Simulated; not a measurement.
System: YCuTe₂, space group P3m1 (No. 156).

The given structure:
```
CELL_PARAMETERS angstrom
4.35820 0.00000 0.00000
-2.17910 3.77432 0.00000
0.00000 0.00000 6.90057
ATOMIC_POSITIONS crystal
Y 0.00000 0.00000 0.99056
Cu 0.33333 0.66667 0.36533
Te 0.33333 0.66667 0.74514
Te 0.66667 0.33333 0.26497
```

Computed with an electronic-structure code: all atoms of one element of a crystal moved along a line, all else fixed, by plane-wave density functional theory with PAW datasets, free energies less that of the undisturbed cell, pressure positive in compression; scalar-relativistic. Level: PBEsol, no spin polarisation.

wave cutoff 420 eV; k mesh 9×9×6; occupations Gaussian; smearing width 0.05 eV; k shift (0, 0, 0) (mesh steps); start as given; moved element Cu; direction (0, 0, 1) (Cartesian unit vector).

What does the calculation give for the energy change, force along the direction (sum over moved atoms), pressure and gap on the k mesh against displacement? The displacement takes the values −0.500, −0.250, 0.000, 0.125, 0.375, 0.500 Å.

The energy rises on both sides of the starting structure, which is therefore the lowest of these points. The energy change is 0.1509 eV/cell at displacement −0.500 Å and 0.9300 eV/cell at 0.500 Å; the lowest computed point is at displacement 0.000 Å (0.0000 eV/cell), and no other minimum shows among the points. The force along the direction (sum over moved atoms) falls from 0.38 eV/Å at displacement −0.500 Å to −5.43 eV/Å at 0.500 Å, and changes sign near −0.03 Å. The pressure goes from −1.457 GPa at displacement −0.500 Å to 2.254 GPa at 0.500 Å, not monotonically, with a low of −2.511 GPa at 0.000 Å, and changes sign near 0.38 Å. The gap on the k mesh stays open and runs from 0.549 eV at displacement −0.500 Å to 0.620 eV at 0.500 Å, with its least value, 0.537 eV, at 0.125 Å.

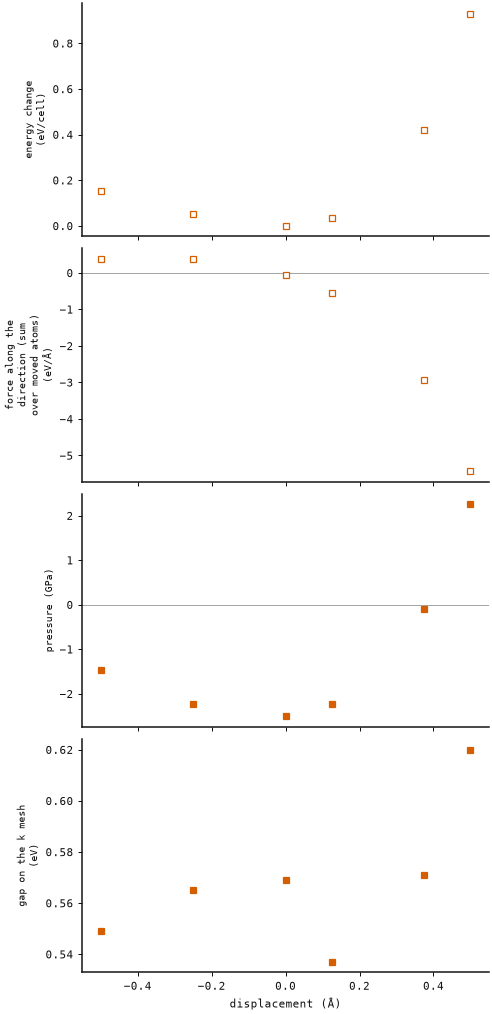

Keep in mind: odd k mesh can miss points on the zone edge; reference crystal is not relaxed.

Cost: 6 of the runs behind this (PBEsol single point; inputs of 4 atoms) needed 13 to 14 s of wall time each (median 13 s), on one thread (processor not recorded). The program was a development build.
